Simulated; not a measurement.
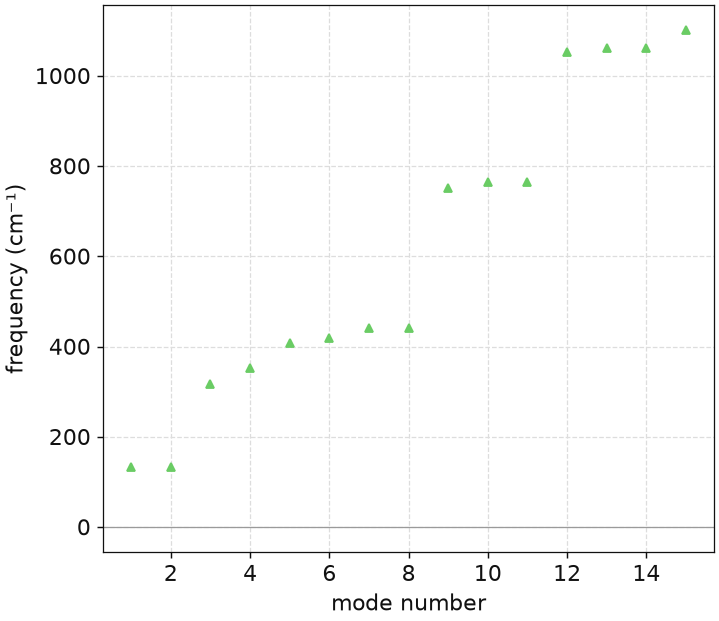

The figure shows the zone-centre optical phonon frequencies (the three acoustic modes are left out).

Computed with an electronic-structure code: harmonic phonon frequencies at the zone centre with atoms at rest in the given cell, without the long-range term of polar modes, the three translations left out, imaginary frequencies are negative; plane waves with PAW datasets, Γ-centred k mesh. Level: PBEsol, no spin polarisation.

Question: For which of these solids was it computed?
A. SiO₂, I-42d (No. 122), 15.2 Å³/atom
B. Hf₂S, P6_3/mmc (No. 194), 18.9 Å³/atom
C. Ta₂Si, I4/mcm (No. 140), 16.1 Å³/atom

Answer: A, SiO₂: modes from 131.9 to 1101.4 cm⁻¹. The others give: Ta₂Si, modes from 108.2 to 420.6 cm⁻¹; Hf₂S, modes from 73.5 to 322.4 cm⁻¹.

For Hf₂S, limits of the calculation: metal sensitive to the k mesh.

For Ta₂Si, limits of the calculation: metal sensitive to the k mesh.

Timing: 3 timed runs behind this (PBEsol phonon) took 4.2 to 12 min of wall time each, on 2 threads of AMD EPYC 7R43 (Zen 3) or Intel Xeon Platinum 8259CL (Skylake/Cascade Lake). The hosts were shared, and the program was a development build.
